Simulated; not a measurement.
System: Ba₂BiSbO₆.

The calculation's input:

```
crystal:
  lattice:
    - [3.0347046085, 1.7520875226, 4.8748950956]
    - [-3.0347046085, 1.7520875226, 4.8748950956]
    - [0.0, -3.5041750452, 4.8748950956]
  atoms:
    - { symbol: Ba, position: [0.2721014135, 0.2721014135, 0.2721014135] }
    - { symbol: Ba, position: [0.7278985865, 0.7278985865, 0.7278985865] }
    - { symbol: Sb, position: [0.5, 0.5, 0.5] }
    - { symbol: Bi, position: [0.0, 0.0, 0.0] }
    - { symbol: O, position: [0.7888131042, 0.6748499832, 0.2823784168] }
    - { symbol: O, position: [0.2823784168, 0.7888131042, 0.6748499832] }
    - { symbol: O, position: [0.6748499832, 0.2823784168, 0.7888131042] }
    - { symbol: O, position: [0.2111868958, 0.3251500168, 0.7176215832] }
    - { symbol: O, position: [0.7176215832, 0.2111868958, 0.3251500168] }
    - { symbol: O, position: [0.3251500168, 0.7176215832, 0.2111868958] }
basis:
  ecutwfc: 420
kpoints:
  mp_grid: { grid: [6, 6, 6] }
hamiltonian:
  xc: pbesol
scf:
  occupations: { method: gaussian, width: 0.05 }
output:
  forces: true
  stress: true
  eigenvalues: true
  write_density: true
  write_potential: true
  elf: true
  volumetric_format: npy
```

Launched as:

```sh
dft run input.yaml --threads 2 --pin off --max-ram 5120MiB --backend cpu --events-out ev --progress --plain --runs-dir out
```

Below, planes, directions and counts refer to the conventional cell (a = 6.07 Å, b = 6.07 Å, c = 14.62 Å, α = 90.00°, β = 90.00°, γ = 120.00°).

Space group R-3; not relaxed (largest force 1.6 eV/Å); computed pressure about 3 GPa in this cell.

The calculation used DFT PBEsol, scalar-relativistic, plane waves, PAW.

What can the converged valence pseudo-density and electron localisation function tell about the bonding?

Answer. Ba–Sb (3.33 Å): the density is about 0.12 e/Å³ at the midpoint; the ELF is about 0.05 at the midpoint (no localised pair shows between them).
Ba–O (2.72 Å): ρ is about 0.25 e/Å³ halfway; the ELF is about 0.15 at the midpoint (a largely ionic contact).

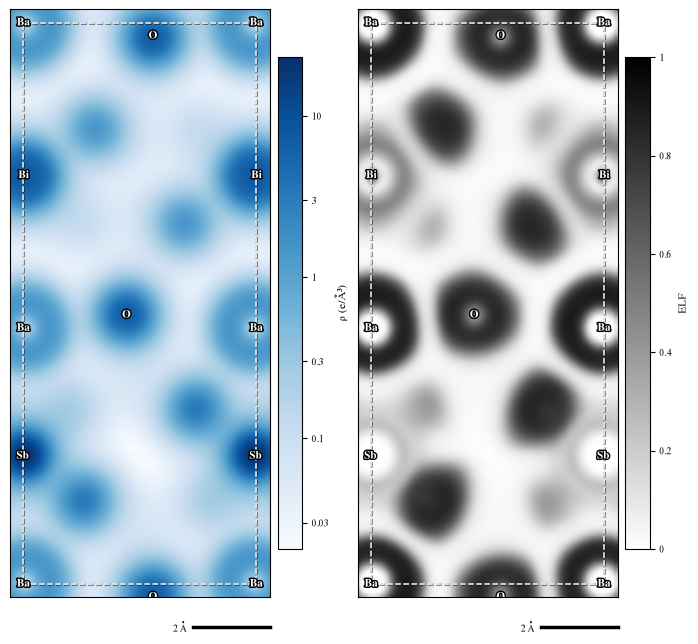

Computed valence pseudo-density and electron localisation function on the (100) plane of the conventional cell, in this order. Atoms just off the plane (O, 0.5 Å away) can leave unmarked features too.

The density is the valence pseudo-density of a PAW calculation; it isn't the true density close to the nuclei.

Cost: the PBEsol single point behind this (10 atoms in its input) took 7.2 s on 2 threads of Intel Xeon 6975P-C (Granite Rapids), with a peak memory of 0.71 GiB. The host was shared, so the time is rough. The program was a development build.
